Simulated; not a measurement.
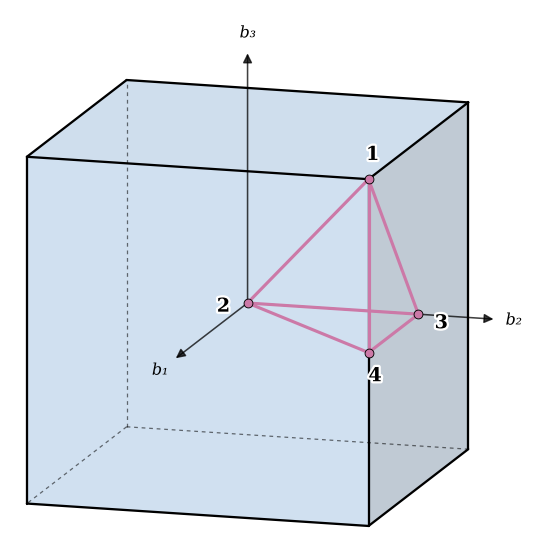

Crystal: Zn3CdS4, the input geometry of an electronic-structure calculation (not necessarily at equilibrium). The first Brillouin zone of a simple cubic lattice (cP; extended symbol cP2) is drawn with its special points numbered. The drawing is computed from the coordinates (standard cell, symmetry found to 0.002 Å).

a = 5.511 Å, b = 5.511 Å, c = 5.511 Å, α = 90.00°, β = 90.00°, γ = 90.00°.

Labels and path follow the convention of Hinuma et al. (2017), as computed by seekpath; the arrows show the directions of the reciprocal primitive vectors b₁, b₂, b₃, in which coordinates are given.

Q: Which special point is each number?

A:
```json
{"no.": "1", "label": "R", "coordinates": "(1/2, 1/2, 1/2)"}
{"no.": "2", "label": "Γ", "coordinates": "(0, 0, 0)"}
{"no.": "3", "label": "X", "coordinates": "(0, 1/2, 0)"}
{"no.": "4", "label": "M", "coordinates": "(1/2, 1/2, 0)"}
```

Time and hardware: the PBE single point behind this (16 atoms in its input) took 3.2 s on 4 threads (processor not recorded). The command was `dft run input.yaml --threads 4 --pin off --max-ram 5120MiB --backend cpu --events-out ev --progress --plain --runs-dir out`. The program was a development build.
